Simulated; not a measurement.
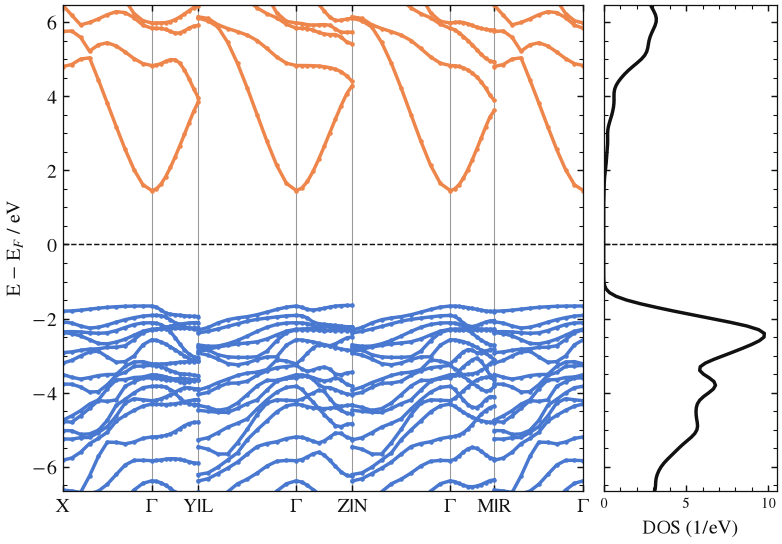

Band structure and density of states. Energies are counted from the Fermi level. The DOS curve is built from the levels of the k mesh with Gaussians 0.55 eV wide, which also blur the band edges; ripples of that width can come from the mesh.

Calculation on Ga₂O₃, space group C2/m (No. 12), 10 atoms in the primitive cell; a = 6.29 Å, b = 6.29 Å, c = 5.80 Å, α = 103.41°, β = 103.41°, γ = 27.93°.

Method: r2SCAN, built-in PAW, no spin polarisation, no spin-orbit coupling, 9×9×5 k mesh, 500 eV cutoff.

Read off the fundamental gap and say whether it is direct.

Answer. A wide-gap semiconductor or insulator. The gap along this path is 3.10 eV, from the valence-band top at Z to the conduction-band bottom at Γ; the smallest direct gap, at Γ, is only slightly larger at 3.12 eV. At Γ the top valence band lies only 0.02 eV lower.

What are the direct gaps at Γ and X?

Answer. The direct gaps are 3.12 eV at Γ and 6.60 eV at X.

Where is the tallest peak of the filled states in the window?

Answer. Within the window shown, the tallest peak of the filled states lies 0.8 eV under the valence-band top, at about 9.8 states per eV and cell.

The PAW data sets were made with another functional. LDA, GGA and most meta-GGA functionals understate gaps. In reduced coordinates of the cell that was run, X is (0, 0.5, 0), Y is (0, 0, −0.5), L is (0, 0.5, −0.5), Z is (−0.5, −0.5, 0.5), N is (−0.5, 0, 0.5), M is (−0.5, −0.5, 0) and R is (−0.5, 0, 0).

Timing: the r2SCAN band structure behind this (10 atoms in its input) took 44 s of wall time on 4 threads of Intel Xeon at 2.7 GHz. The command was `dft run input.yaml --threads 4 --pin off --max-ram 11264MiB --backend cpu --events-out ev --progress --plain --runs-dir out`. The host was shared, and the program was a development build.
